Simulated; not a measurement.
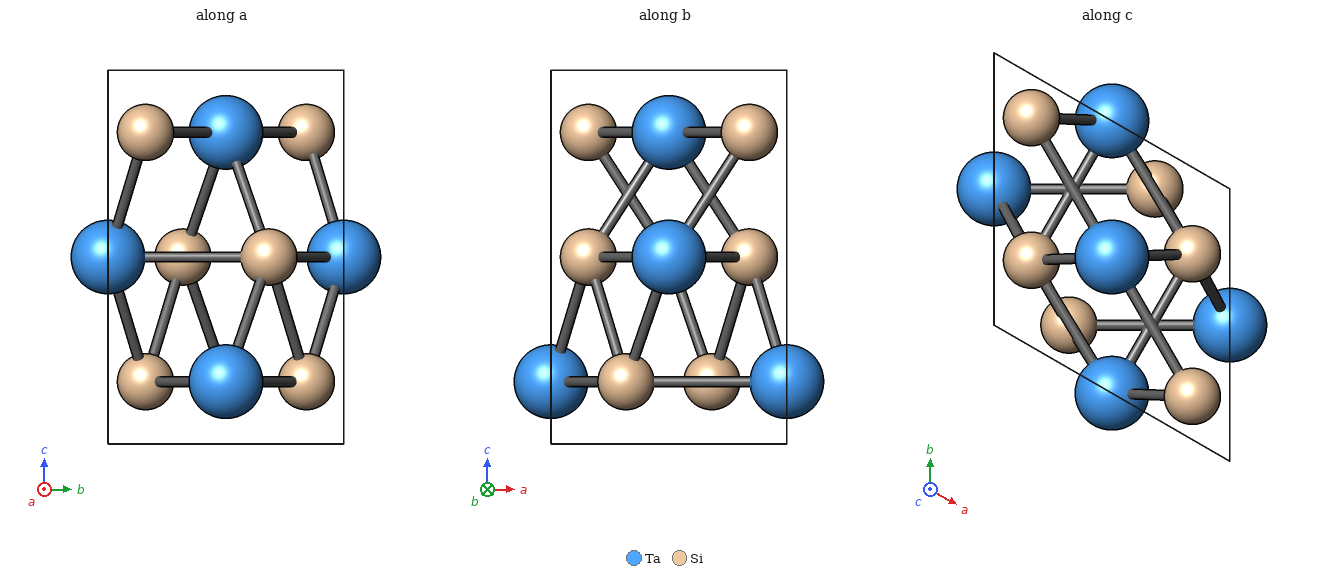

Structure drawing (ball-and-stick), viewed along the a axis, along the b axis and along the c axis. The parallelepiped is the conventional unit cell.

> Determine the stoichiometry.

TaSi2. The cell holds 3 Ta, 6 Si, counting shared atoms by their share.

> Identify the Bravais lattice.

Primitive hexagonal.

> State the space group and its number.

P6_222 (No. 180), with Ta on 3d and Si on 6j.

The model was built from a structure based on an entry of the Crystallography Open Database. Cell shown after relaxation with DFT PBE, scalar-relativistic, plane waves, PAW.

Timing: a run of the PBE cell relaxation behind this took 35 s of wall time on 2 threads of Intel Xeon 6975P-C (Granite Rapids). Shared host; development build.
